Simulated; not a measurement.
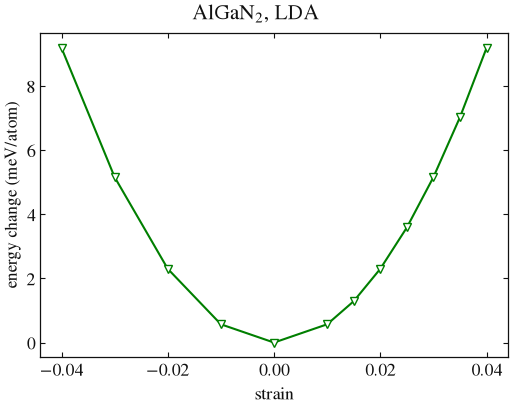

The picture above shows the energy change against strain for AlGaN₂, space group P3m1 (No. 156).

Starting cell:
```yaml
crystal:
  lattice:
    - [3.11940, 0.00000, 0.00000]
    - [-1.55970, 2.70148, 0.00000]
    - [0.00000, 0.00000, 5.05209]
  atoms:
    - { symbol: Al, position: [0.00000, 0.00000, 0.99952] }
    - { symbol: Ga, position: [0.66667, 0.33333, 0.49720] }
    - { symbol: N, position: [0.66667, 0.33333, 0.11284] }
    - { symbol: N, position: [0.00000, 0.00000, 0.62684] }
```

Method: homogeneous strain of a crystal along one Voigt pattern with engineering shear, fractional coordinates fixed, by plane-wave density functional theory with PAW datasets, free energies less that of the undisturbed cell, pressure positive in compression; scalar-relativistic. Level: LDA, no spin polarisation.

- wave cutoff: 420 eV
- k mesh: 12×12×6
- occupations: Gaussian
- smearing width: 0.05 eV
- k shift: (0, 0, 0) (mesh steps)
- start: relaxed
- strain pattern: (0, 0, 0, 0, 0, 1) (xx yy zz yz xz xy with engineering shear)

The points at strain −0.03, −0.01, 0.02 and 0.04 follow from computed ones by symmetry.

From this curve and the settings, what does the calculation give for the tensile stress summed over the strain pattern, pressure and gap on the k mesh at the same points?

The tensile stress summed over the strain pattern rises from −6.9 GPa at strain −0.040 to 6.9 GPa at 0.040, and changes sign near 0.000. The pressure goes from 0.278 GPa at strain −0.040 to 0.278 GPa at 0.040, not monotonically, with a low of −0.002 GPa at 0.000. The gap on the k mesh stays open and runs from 2.974 eV at strain −0.040 to 2.974 eV at 0.040, with its largest value, 3.087 eV, at 0.000.

```csv
strain,tensile stress summed over the strain pattern (GPa),pressure (GPa),gap on the k mesh (eV)
-0.040,-6.9,0.278,2.974
-0.030,-5.2,0.156,3.006
-0.020,-3.5,0.069,3.035
-0.010,-1.7,0.016,3.063
0.000,0.0,-0.002,3.087
0.010,1.7,0.016,3.063
0.015,2.6,0.038,3.049
0.020,3.5,0.069,3.035
0.025,4.3,0.108,3.021
0.030,5.2,0.156,3.006
0.035,6.1,0.213,2.990
0.040,6.9,0.278,2.974
```

Run times: 8 of the runs behind this (LDA single point; inputs of 4 atoms) needed 6.2 to 83 s of wall time each (median 67 s), on 1 to 2 threads of AMD EPYC (Zen 3) or Intel Xeon at 2.5 GHz (Skylake/Cascade Lake). Launch command of the longest: `dft run input.yaml --threads 1 --pin off --max-ram 2560MiB --backend cpu --events-out ev --progress --plain --runs-dir out`. The hosts were shared, and the program was a development build.
